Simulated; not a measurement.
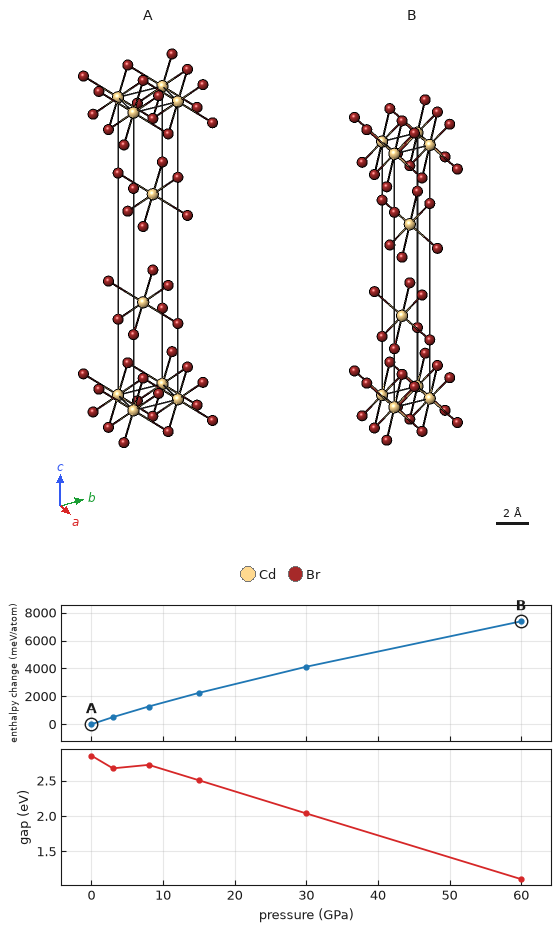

Members of a series of calculations on a crystal of CdBr$_{2}$ (set up in R-3m), marked on the first curve. A ball-and-stick model of the conventional cell (3 times the calculation's cell), seen slightly off an axis. Lengths and directions refer to the drawn axes.

Level of theory: DFT PBEsol, scalar-relativistic, plane waves, PAW. (plane-wave cutoff 420 eV; k-point mesh 9 × 9 × 9; occupations gaussian; smearing width 0.02 eV; no spin polarisation)

Q: Describe the series.

A: The structure is relaxed at several pressures. A (pressure 0.0 GPa): enthalpy change 0.0 meV/atom, volume 29.88 Å³ per atom, gap 2.85 eV. B (pressure 60.0 GPa): enthalpy change 7380 meV/atom, volume 16.17 Å³ per atom, gap 1.11 eV. The rest compares A with B. The drawn cell changes as follows: a = b 3.969 → 3.165 Å (−20.3 %), c 19.709 → 16.779 Å (−14.9 %); the volume changes by −45.9 %. Among the bonded contacts that change: Br–Cd 2.769 → 2.508 Å.

Run times: 6 of the runs behind this (inputs of 3 atoms) took 37 to 46 s of wall time each (median 39 s), on 1 to 2 threads of Arm Neoverse V1 (where recorded). Of these: PBEsol cell relaxation, 39 s on 2 threads. Some hosts were shared, so the times are rough. The program was a development build.
